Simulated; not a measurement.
Molecular dynamics, with input and output: NaSi6O12 (part 4 of 4)

The same run, continued: NaSi6O12 (defect cell, 19 atoms in the cell); DFT PBE, scalar-relativistic, plane waves, PAW, PAW set soft_1, spin-polarised; cutoff 420 eV, 2×2×2 k-mesh, Fermi–Dirac smearing of 0.002 eV, collinear spins. The structure derives from a Materials Project entry. One setting was made poor on purpose. It belongs to a series of runs on one base structure; here: dynamics from the start.

Geometry of the input (Å; fractional positions):
```
-3.9756  -2.2953  5.2331
3.9756  -2.2953  5.2331
0.0000  4.5906  5.2331
Si 0.0492  0.4679  0.2496
Si 0.2588  0.0370  0.4710
Si 0.4805  0.2463  0.0400
O  0.4548  0.0530  0.2558
O  0.2652  0.4421  0.0564
O  0.0657  0.2527  0.4453
O  0.5117  0.1688  0.8328
O  0.8423  0.4991  0.1715
O  0.1822  0.8290  0.5018
Si 0.5434  0.9614  0.7550
Si 0.7651  0.5305  0.9638
Si 0.9739  0.7523  0.5331
O  0.9587  0.5564  0.7485
O  0.7589  0.9462  0.5593
O  0.5691  0.7459  0.9486
O  0.0113  0.6776  0.3239
O  0.3340  0.0003  0.6798
O  0.6896  0.3214  0.0026
Na 0.5057  0.5058  0.5005
```

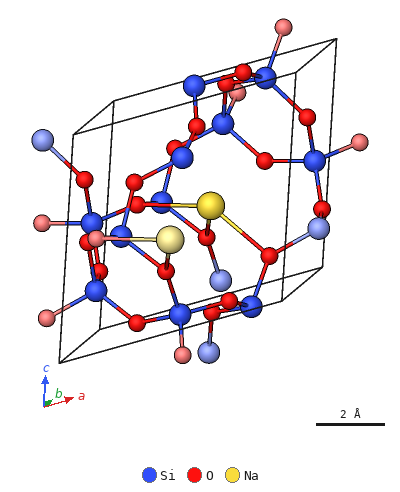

*The geometry at step 164 of the log (ball-and-stick view of the cell of the calculation, seen slightly off an axis; neighbours outside the cell are drawn fainter).*

### Trajectory as extended XYZ, continued
```
19
Lattice="-3.9756 -2.2953 5.2331 3.9756 -2.2953 5.2331 0.0000 4.5906 5.2331" Properties=species:S:1:pos:R:3:forces:R:3 step=118 time_fs=118.0 energy=-12126.88343 temperature=727.3
Si    1.6380   -0.2900    4.1626    0.8646   3.5401  -0.8902
Si   -0.8062    1.6018    4.0020    1.6510  -2.6346   1.9336
Si   -1.1230   -1.4042    4.0727   -2.7284   2.5326  -2.4235
O    -1.7435    0.1373    4.0044    0.9063   1.4270  -0.0105
O     0.4039   -1.2546    4.1211    3.1410  -2.1290   0.2279
O     0.8460    1.1631    3.9874   -1.3295   0.4792   0.9039
O    -1.6458    2.4543    7.9767    0.5423  -0.4483   0.6410
O    -1.5217   -2.5527    7.9552    1.0217  -0.7872  -0.5308
O     3.0888    0.1042    7.8773   -1.9780  -0.1249   1.8942
Si    1.6536    0.1233   11.7715    0.1906  -1.2594  -0.8793
Si   -1.0495    1.4839   11.6865    2.9156  -2.1879   3.4752
Si   -0.7208   -1.5052   11.7200   -0.2211   3.6667   0.6951
O    -1.5560   -0.0369   11.4806    0.5925  -1.5590   0.6585
O     0.8569   -1.3377   11.7110    1.7702   1.4940  -0.7043
O     0.7099    1.3852   11.5063   -2.9914   1.1312   0.5398
O     2.7123   -0.1671    5.4299   -2.3155  -3.3279  -4.2087
O    -1.1837    2.4518    5.3751    0.5985  -0.4035  -1.1794
O    -1.5555   -2.2122    5.3217   -2.3973   0.6741   0.0266
Na    0.1232   -0.3790    8.3416   -0.2334  -0.0832  -0.1688
19
Lattice="-3.9756 -2.2953 5.2331 3.9756 -2.2953 5.2331 0.0000 4.5906 5.2331" Properties=species:S:1:pos:R:3:forces:R:3 step=127 time_fs=127.0 energy=-12127.51954 temperature=998.5
Si    1.6848   -0.2163    4.1977   -3.1669   1.2436  -2.5708
Si   -0.7786    1.5503    4.0267   -0.6793  -1.1453  -1.1938
Si   -1.1628   -1.4032    4.0473    0.0283   2.7196  -0.5712
O    -1.7293    0.1769    4.0270    0.1074  -0.3949  -0.2000
O     0.4149   -1.2437    4.0337    2.7084  -0.9292   0.1550
O     0.7470    1.1772    4.0161    2.9625  -0.6744   0.9232
O    -1.6961    2.4877    7.9592   -0.0851  -0.6218  -0.3311
O    -1.4829   -2.5331    7.9971    1.0644  -0.6963  -1.0026
O     3.0549    0.0697    7.8665   -1.4493   0.3482   1.0483
Si    1.6463    0.1658   11.7183   -0.1731  -0.7954  -0.4365
Si   -1.0081    1.4316   11.7637   -0.3076  -1.1001   1.1965
Si   -0.6859   -1.4315   11.7198   -2.3108  -2.2177   0.3130
O    -1.6128   -0.1323   11.4806    0.4968   2.1548   0.8549
O     0.8668   -1.3135   11.6305    2.2241   1.5722  -0.3328
O     0.6257    1.4519   11.5245    0.5634  -0.8624   0.7069
O     2.6917   -0.2284    5.4036    0.5381  -0.4758   0.2986
O    -1.1808    2.3184    5.3568   -0.1695   1.7386   1.0204
O    -1.4578   -2.2168    5.3561   -2.3150   0.1632   0.3395
Na    0.1152   -0.4014    8.3366   -0.0369  -0.0269  -0.2173
19
Lattice="-3.9756 -2.2953 5.2331 3.9756 -2.2953 5.2331 0.0000 4.5906 5.2331" Properties=species:S:1:pos:R:3:forces:R:3 step=136 time_fs=136.0 energy=-12126.96904 temperature=763.4
Si    1.6616   -0.1113    4.1672    0.2507  -2.9351  -1.8738
Si   -0.7647    1.4734    4.0281   -0.7810   2.5116  -0.6076
Si   -1.2049   -1.3390    4.0072    3.0684  -1.8283   1.9415
O    -1.7119    0.1997    4.0394   -1.0700  -1.3587  -0.4604
O     0.5459   -1.2811    3.9539   -1.9959  -0.6766   0.1095
O     0.7683    1.1738    4.0872    1.3728   1.9050   0.2456
O    -1.7453    2.4953    7.9342    0.3058   0.1360   0.2459
O    -1.3971   -2.5422    8.0023   -0.0183   0.5707   1.1440
O     2.9531    0.0505    7.9077   -0.1880   0.8118  -0.4345
Si    1.6363    0.1911   11.6556    0.3593   1.6349   0.9314
Si   -0.9750    1.3510   11.8726   -2.7293   1.7602  -2.6729
Si   -0.6997   -1.4076   11.7293    0.2487  -4.4646  -0.2153
O    -1.6478   -0.1395   11.5206    0.0463   1.5142   0.6920
O     0.9552   -1.2301   11.5357   -3.5372  -2.0778   0.3450
O     0.5697    1.4843   11.5726    3.4971  -1.4279   0.1268
O     2.6838   -0.3228    5.3723    1.0458   1.5990   1.7149
O    -1.1750    2.2601    5.3694    1.1107   1.8414  -0.3262
O    -1.4695   -2.2073    5.3976   -1.0020   0.4310  -0.6408
Na    0.1053   -0.4248    8.3242    0.0161   0.0533  -0.2650
19
Lattice="-3.9756 -2.2953 5.2331 3.9756 -2.2953 5.2331 0.0000 4.5906 5.2331" Properties=species:S:1:pos:R:3:forces:R:3 step=145 time_fs=145.0 energy=-12127.16842 temperature=848.8
Si    1.6419   -0.0847    4.0882    2.1692  -3.9274   1.3235
Si   -0.7712    1.4571    4.0135    0.2348   2.6085   0.5553
Si   -1.1706   -1.3207    4.0123    1.9481  -4.1312   0.9613
O    -1.7377    0.1709    4.0311   -0.2013   0.3706  -0.3558
O     0.5992   -1.3457    3.8807   -2.1148   0.6689   0.3024
O     0.8506    1.2566    4.1710   -1.2654   1.6997  -0.4861
O    -1.7785    2.5064    7.9218    0.9823   0.2720   1.0616
O    -1.3071   -2.5280    8.0516    0.0428   0.7350   0.6023
O     2.8394    0.0668    7.9353    0.4633   0.2785  -0.1096
Si    1.6373    0.2440   11.6162    1.5681  -2.2070   1.3843
Si   -1.0017    1.3179   11.9129    0.3157   3.6400  -3.8100
Si   -0.7164   -1.4948   11.7326   -0.6551  -1.1543  -0.5732
O    -1.6750   -0.0874   11.5944    0.7539  -2.0954   0.5409
O     0.9037   -1.2208   11.4563   -2.3657  -0.5004   0.6976
O     0.6441    1.4600   11.6294   -1.6615   1.1277  -0.1382
O     2.7180   -0.3469    5.4113   -1.1624   1.3580  -0.9185
O    -1.1237    2.2886    5.3726    0.6417   1.1215  -0.6327
O    -1.5300   -2.1806    5.4157    0.2519   0.0082  -0.1535
Na    0.0960   -0.4463    8.3030    0.0544   0.1272  -0.2515
19
Lattice="-3.9756 -2.2953 5.2331 3.9756 -2.2953 5.2331 0.0000 4.5906 5.2331" Properties=species:S:1:pos:R:3:forces:R:3 step=155 time_fs=155.0 energy=-12127.48288 temperature=984.0
Si    1.6722   -0.1610    4.0442   -1.1850   1.1656   2.4443
Si   -0.7722    1.5129    4.0115    0.4762  -0.3979   0.5021
Si   -1.0780   -1.4107    4.0474   -1.4868   0.4417  -0.3525
O    -1.7666    0.1473    4.0035    2.0848   0.2266   0.1087
O     0.5538   -1.3844    3.8168    0.7514   0.9115   0.4472
O     0.8919    1.4143    4.2308    0.1762  -3.0734  -1.5422
O    -1.7652    2.5264    7.9552    0.5023  -0.8602  -0.3975
O    -1.2003   -2.4788    8.1225    0.1877  -0.3723  -2.0406
O     2.7368    0.1011    7.9575    0.4764  -0.2242  -0.0314
Si    1.6822    0.2401   11.6169   -0.3026  -2.3508   1.5127
Si   -1.0296    1.3854   11.8444    0.7113   0.6442  -1.0480
Si   -0.7585   -1.6236   11.7287   -1.8532   2.7063   1.4940
O    -1.6608   -0.1196   11.7081    1.2691  -0.1661   0.3026
O     0.7363   -1.2337   11.4049    2.4714   1.7831   0.4868
O     0.6565    1.4826   11.6829   -1.3717   0.2389  -0.6662
O     2.6905   -0.3148    5.3990   -2.0699  -1.2776  -2.3832
O    -1.0417    2.3885    5.3533   -1.3730   0.9603   0.9621
O    -1.5870   -2.1532    5.4299    0.3640  -0.4558   0.3639
Na    0.0883   -0.4655    8.2697    0.1715   0.1000  -0.1629
19
Lattice="-3.9756 -2.2953 5.2331 3.9756 -2.2953 5.2331 0.0000 4.5906 5.2331" Properties=species:S:1:pos:R:3:forces:R:3 step=164 time_fs=164.0 energy=-12126.88197 temperature=726.7
Si    1.6740   -0.2065    4.0590   -1.4805   2.4637  -2.9896
Si   -0.7593    1.5599    4.0273    0.8234  -1.0369   1.2708
Si   -1.0303   -1.4903    4.0714   -2.4946   2.4980  -1.0177
O    -1.6974    0.1399    3.9832    2.1729   0.1076   0.5267
O     0.5404   -1.3744    3.7813    1.7452   0.3241   0.3864
O     0.9277    1.4213    4.2114   -0.8290  -2.7492  -1.4272
O    -1.7260    2.5054    7.9737    0.0458  -1.1786  -0.4860
O    -1.1065   -2.4485    8.1015   -2.2148  -0.5060  -0.7650
O     2.6689    0.1197    7.9780    0.4207  -0.9837   0.4292
Si    1.7169    0.1693   11.6602   -2.7702   0.5845   1.0247
Si   -1.0320    1.4668   11.7547    1.1549  -3.4234   3.2409
Si   -0.8421   -1.6718   11.7532   -0.1267   3.1769  -0.8202
O    -1.5910   -0.1645   11.8228    0.2214   2.0035  -0.5749
O     0.6785   -1.1722   11.3862    1.5147   0.1196   0.4964
O     0.6013    1.5201   11.6975    1.8997  -1.6598  -1.1883
O     2.5819   -0.3293    5.3031    1.5949  -0.4014   3.5577
O    -1.0259    2.5227    5.3707   -1.0132  -0.3136  -0.1671
O    -1.6254   -2.1417    5.4487   -0.8439   0.9509  -1.4359
Na    0.0871   -0.4792    8.2338    0.1793   0.0237  -0.0607
19
Lattice="-3.9756 -2.2953 5.2331 3.9756 -2.2953 5.2331 0.0000 4.5906 5.2331" Properties=species:S:1:pos:R:3:forces:R:3 step=173 time_fs=173.0 energy=-12127.62477 temperature=1044.5
Si    1.6445   -0.1885    4.0110    1.6169   1.1991  -1.5086
Si   -0.7263    1.5823    4.0763    0.0160   0.1507   1.2096
Si   -1.0420   -1.5044    4.0668    0.1378   2.5536  -1.4138
O    -1.5292    0.1359    3.9871    0.5036  -0.2810   0.5625
O     0.5932   -1.3540    3.7647   -1.0152  -1.2329   0.3219
O     0.9273    1.3029    4.1251   -1.0651   0.0012  -0.6096
O    -1.6818    2.4299    7.9740    0.1173  -0.7747   0.5639
O    -1.1099   -2.4406    8.0419   -2.2901  -0.0827   0.3937
O     2.6241    0.0958    8.0134    0.9064  -0.5540  -0.3103
Si    1.6853    0.1129   11.7272   -0.9325   2.4042  -1.0750
Si   -1.0057    1.4695   11.7386    0.7260  -1.3532   1.7377
Si   -0.9301   -1.6366   11.7636    1.5909   1.5918  -0.4844
O    -1.5113   -0.1204   11.9123   -1.1512   1.6684  -0.8873
O     0.6903   -1.1077   11.3905   -1.0205  -2.3595   0.3460
O     0.6225    1.4863   11.6582    1.3976  -1.0543  -0.7308
O     2.5271   -0.3651    5.3413    0.7936   0.5468   1.9730
O    -1.0607    2.6409    5.3844   -0.6493  -1.8020  -0.6014
O    -1.6940   -2.1012    5.4192    0.0817  -0.7008   0.5244
Na    0.0921   -0.4917    8.1957    0.2361   0.0793  -0.0115
19
Lattice="-3.9756 -2.2953 5.2331 3.9756 -2.2953 5.2331 0.0000 4.5906 5.2331" Properties=species:S:1:pos:R:3:forces:R:3 step=182 time_fs=182.0 energy=-12127.31476 temperature=912.0
Si    1.6503   -0.1481    3.9225    1.6406  -3.1298   2.6763
Si   -0.6941    1.6084    4.1548   -1.2176   1.0534  -0.5926
Si   -1.0547   -1.4543    4.0294    1.1615  -0.2253   0.3773
O    -1.3398    0.1240    4.0178   -1.9415   0.6125   0.4906
O     0.6135   -1.3839    3.7650   -0.5075  -0.8489   0.4216
O     0.8753    1.1926    4.0093   -0.5304   3.4886   0.2055
O    -1.6351    2.3167    7.9930   -0.4271  -0.1924  -0.0987
O    -1.2138   -2.4360    7.9947    0.4119   0.4794  -0.1661
O     2.6226    0.0472    8.0354    1.1658   0.4615  -0.7778
Si    1.6286    0.1126   11.7697    1.5446  -0.1490  -1.2686
Si   -0.9572    1.4399   11.7680    0.5590   3.0749  -1.4903
Si   -0.9770   -1.5566   11.7641    1.8157  -0.1971   1.3651
O    -1.4861   -0.0124   11.9615   -2.0351  -2.0341  -0.4883
O     0.6642   -1.1443   11.4132   -0.7731  -1.5812   0.4951
O     0.7011    1.4094   11.5859   -1.6554   1.5214   0.2665
O     2.5108   -0.3777    5.4712   -1.2460   0.8612  -2.2324
O    -1.1265    2.6760    5.3728   -0.2376  -2.0572   0.0687
O    -1.7553   -2.0880    5.4037    1.9617  -1.3841   0.7689
Na    0.1052   -0.5012    8.1570    0.3103   0.2461  -0.0207
19
Lattice="-3.9756 -2.2953 5.2331 3.9756 -2.2953 5.2331 0.0000 4.5906 5.2331" Properties=species:S:1:pos:R:3:forces:R:3 step=191 time_fs=191.0 energy=-12126.95112 temperature=756.1
Si    1.6890   -0.1739    3.9065   -2.2604  -0.8921   4.4109
Si   -0.6914    1.6580    4.2142   -0.5568  -0.3019  -3.3338
Si   -1.0386   -1.4104    3.9989    0.6285  -2.6260   1.1158
O    -1.2407    0.1394    4.0738   -3.2583   0.6249   0.6076
O     0.6109   -1.4532    3.7846    0.7155   0.2577   0.3054
O     0.8142    1.2192    3.9001    2.5461   0.8748   0.4343
O    -1.6082    2.1976    8.0094   -0.7561   1.0228  -0.4313
O    -1.2995   -2.4096    7.9363    2.0362   0.7398  -0.4883
O     2.6739    0.0185    8.0236    0.4697   0.8683  -0.2540
Si    1.6086    0.1076   11.7799    1.0043  -2.6542  -0.1999
Si   -0.8993    1.4782   11.7627   -1.6964   1.1706  -1.8807
Si   -0.9782   -1.4839   11.7968    0.1785  -2.1960   1.0416
O    -1.5506    0.0243   11.9841   -0.8641  -0.6320  -0.6280
O     0.6098   -1.2498   11.4590    1.6589   1.1161   0.4420
O     0.7133    1.3974   11.5230   -1.1441   1.5996   0.6172
O     2.4426   -0.3466    5.5092   -0.9988   1.2678  -2.3138
O    -1.2063    2.6195    5.3682   -0.1884  -0.3932   1.3462
O    -1.7275   -2.1354    5.4200    2.2147  -0.2229  -0.7809
Na    0.1286   -0.5024    8.1177    0.2711   0.3757  -0.0101
19
Lattice="-3.9756 -2.2953 5.2331 3.9756 -2.2953 5.2331 0.0000 4.5906 5.2331" Properties=species:S:1:pos:R:3:forces:R:3 step=200 time_fs=200.0 energy=-12127.32688 temperature=916.9
Si    1.6797   -0.2250    3.9915   -1.5128   1.8291  -1.7338
Si   -0.7000    1.6994    4.1896    1.4721  -1.8101  -2.4733
Si   -1.0057   -1.4287    3.9965   -0.1614  -0.9151   0.3319
O    -1.2894    0.1745    4.1568   -1.9525  -1.3853   0.1472
O     0.6357   -1.5132    3.8192    0.2850   0.6207   0.1412
O     0.8537    1.2971    3.8151    1.0282  -0.5571   1.1406
O    -1.6144    2.1256    8.0098   -0.2354   1.6861   0.3738
O    -1.3047   -2.3494    7.8745   -0.0133   0.3604   2.4832
O     2.7464    0.0287    8.0001   -0.6567   0.4509   0.4504
Si    1.6097    0.0409   11.7850   -1.9370  -0.3082   1.0106
Si   -0.8839    1.5457   11.7148   -2.1797  -2.7991   1.6040
Si   -0.9722   -1.4629   11.8543   -0.6340  -0.7679  -1.1398
O    -1.6557    0.0229   11.9752    0.9637   0.3761  -0.9851
O     0.6228   -1.3127   11.5253    1.0087   1.1824   0.1367
O     0.6830    1.4501   11.4900    1.8930  -1.2996   0.8969
O     2.3335   -0.2569    5.4494    1.2015   1.0606   1.5241
O    -1.2868    2.5379    5.4129    1.5764   0.1725  -0.8203
O    -1.6038   -2.1883    5.3923   -0.1792   1.8471  -3.1122
Na    0.1605   -0.4916    8.0781    0.0336   0.2564   0.0237
```

The PBE dynamics run behind this (19 atoms in its input) took 27 min of wall time on 2 threads of Arm Neoverse N1, with a peak memory of 0.66 GiB. Command: `dft run input.yaml --threads 2 --pin off --max-ram 5120MiB --backend cpu --events-out ev --progress --plain --runs-dir out`. The host was shared, and the program was a development build.
